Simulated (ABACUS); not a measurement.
# Energy of Ru along an even scaling of the cell

System: Ru (P6₃/mmc, 2 atoms in the cell).
Method: Kohn-Sham DFT of a periodic cell, PBE, PseudoDojo NC SR 0.4.1 PBE standard, no spin polarisation (ABACUS 3.10.1).

The 7 runs differ only in the geometry, by an even scaling of the cell at fixed fractional positions. The structure derives from an entry of the Crystallography Open Database.

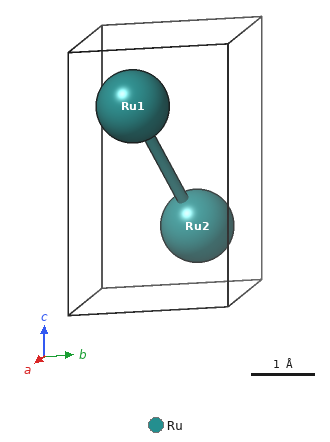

Figure 1. The structure of run 4 (ball-and-stick view of the cell of the calculation, seen slightly off an axis; atoms are numbered from 1 in the order of the input).

## Input file of run 4
```
INPUT_PARAMETERS
suffix              Ru
calculation         scf
basis_type          lcao
pseudo_dir          ./
orbital_dir         ./
symmetry            1
dft_functional      pbe
ecutwfc             100
pseudo_rcut         10
nspin               1
nbands              20
ks_solver           genelpa
smearing_method     fd
smearing_sigma      0.00367493
scf_thr             1e-07
scf_nmax            100
mixing_type         broyden
mixing_beta         0.7
cal_force           1
cal_stress          1
out_mul             1
```

## File STRU of run 4
```
ATOMIC_SPECIES
Ru 101.0700 Ru.upf

NUMERICAL_ORBITAL
Ru_confined-atom_7au_3s2p2d1f.orb

LATTICE_CONSTANT
1.8897261246

LATTICE_VECTORS
2.7058000000 0.0000000000 0.0000000000
-1.3529000000 2.3432915376 0.0000000000
0.0000000000 0.0000000000 4.2819000000

ATOMIC_POSITIONS
Direct

Ru
0.0
2
0.6666666667 0.3333333333 0.7500000000 1 1 1
0.3333333333 0.6666666667 0.2500000000 1 1 1
```

## File KPT of run 4
```
K_POINTS
0
Gamma
11 11 6 0 0 0
```

Command:
```bash
OMP_NUM_THREADS=1 mpirun -np 4 abacus > log
```

Lattice vectors (Å) and fractional positions of run 4:
```
   2.705800    0.000000    0.000000
  -1.352900    2.343292    0.000000
   0.000000    0.000000    4.281900
Ru  0.666667  0.333333  0.750000
Ru  0.333333  0.666667  0.250000
```

Run 2 differs from it as follows:
```diff
-2.7058000000 0.0000000000 0.0000000000
--1.3529000000 2.3432915376 0.0000000000
-0.0000000000 0.0000000000 4.2819000000
+2.6692306523 0.0000000000 0.0000000000
+-1.3346153261 2.3116215535 0.0000000000
+0.0000000000 0.0000000000 4.2240293924
```

## Results, with one run withheld

| run | volume per atom (Å³) | free energy per atom, from the lowest run given (meV) | pressure (GPa) |
| --- | --- | --- | --- |
| 1 | 12.760 | 96.05 | 30.67 |
| 2 | 13.032 | ? | ? |
| 3 | 13.303 | 22.16 | 13.59 |
| 4 | 13.575 | 5.31 | 6.42 |
| 5 | 13.846 | 0.00 | 0.02 |
| 6 | 14.118 | 4.80 | −5.67 |
| 7 | 14.389 | 18.84 | −10.74 |

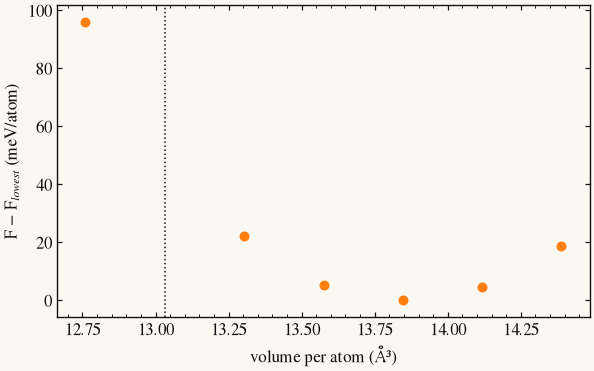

Figure 2. Free energy per atom of the runs given; the dotted line marks run 2.

Fit the runs given and predict run 2.

A cubic polynomial in V^(−2/3) (the Birch–Murnaghan form), fitted to the 6 runs given, misses them by at most 0.04 meV per atom. With x = V^(−2/3) − 0.17511 Å⁻², it reads F = 2.8292 + 3391.7 x + 1.0064e+06 x² + 2.3775e+06 x³ (meV per atom). At run 2 it gives 51.82 meV per atom, and the run itself gives 51.89. The slope of the fit gives a pressure −dF/dV of 21.62 GPa there, and the run prints 21.63 GPa. The fit has its minimum at 13.847 Å³ per atom, where V d²F/dV² gives 308 GPa. Cell shape and fractional positions are held, so this is the stiffness under even scaling; the relaxed bulk modulus wasn't computed.

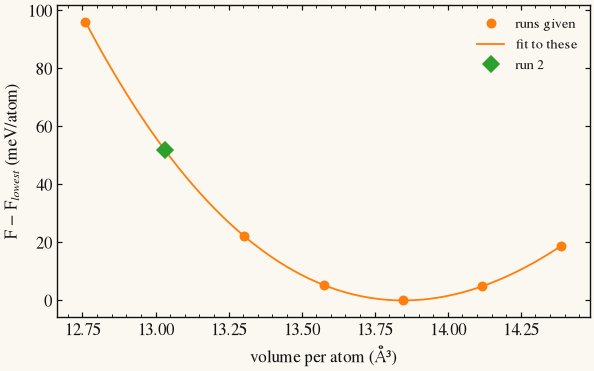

Figure 3. The fit and the withheld run.

## Some lines of the output (run 2)
```
[...]
                             Volume (A^3) = 26.0633
 E_Fermi        1.9118939810         26.0126521139
 E_Fermi        1.8001876690         24.4928097672
 E_Fermi        1.8285901521         24.8792453759
 E_Fermi        1.8260595345         24.8448145566
 E_Fermi        1.8263310793         24.8485091131
 E_Fermi        1.8263552370         24.8488377957
 E_Fermi        1.8263442573         24.8486884090
 E_KS(sigma->0) -404.3023722641      -5500.8159777094
 E_Fermi        1.8263439660         24.8486844453
 final etot is -5500.8238458 eV
 EFERMI = 24.848684445 eV
 TOTAL-PRESSURE: 216.347088 KBAR
 !FINAL_ETOT_IS -5500.8238457503548489 eV
```

Notes: Points of doubt noted for this run: home made orbitals.

Wall time of the runs with 2 atoms in the input: PBE equation of state (6 runs), 5.5 to 6.2 s each; PBE single point, 6.1 s. They ran on 4 MPI ranks of AMD EPYC 7B13 (Zen 3). This isn't a like-for-like benchmark. The hosts were shared, so the times are rough.
